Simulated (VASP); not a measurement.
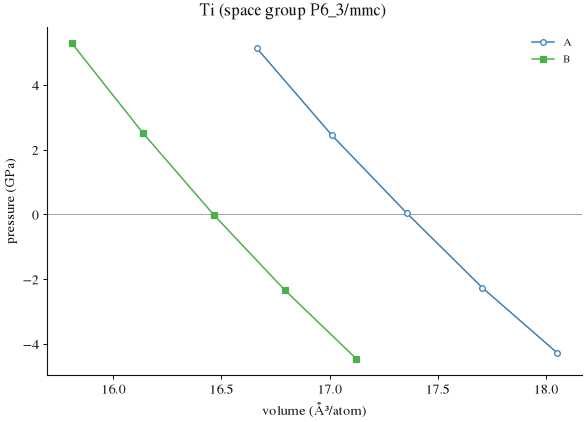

The plot gives the computed pressure against volume, with one curve for each functional, for Ti (space group P6_3/mmc). The labels are replaced by letters. In alphabetical order the cases are: PBE + D3(BJ); r2SCAN.

Calculation (VASP 6.6.1): plane-wave DFT, no spin polarisation; energies at scaled volumes of the given cell, shape and fractions fixed, counted from the fit's minimum, third-order Birch-Murnaghan fit. All runs: no spin polarisation.

```csv
setting,value
k mesh,8×8×6
occupations,Fermi–Dirac
smearing width,0.05 eV
potentials,"VASP PAW PBE potentials, recommended"
wave cutoff,520 eV
```

Which letter stands for which functional?

A: r2SCAN; B: PBE + D3(BJ).

Keep in mind: the atomic fractions, and in a volume scan the shape, are frozen while scaling, which makes layered, chain and framework solids too stiff.

Wall times with 2 atoms in the input: PBE+D3(BJ) equation of state (6 runs), 16 to 85 s each; r2SCAN equation of state (6 runs), 51 s to 4.9 min each. They ran on one MPI rank of Intel Xeon Platinum 8488C (Sapphire Rapids). This isn't a like-for-like benchmark. The hosts were shared with other jobs.
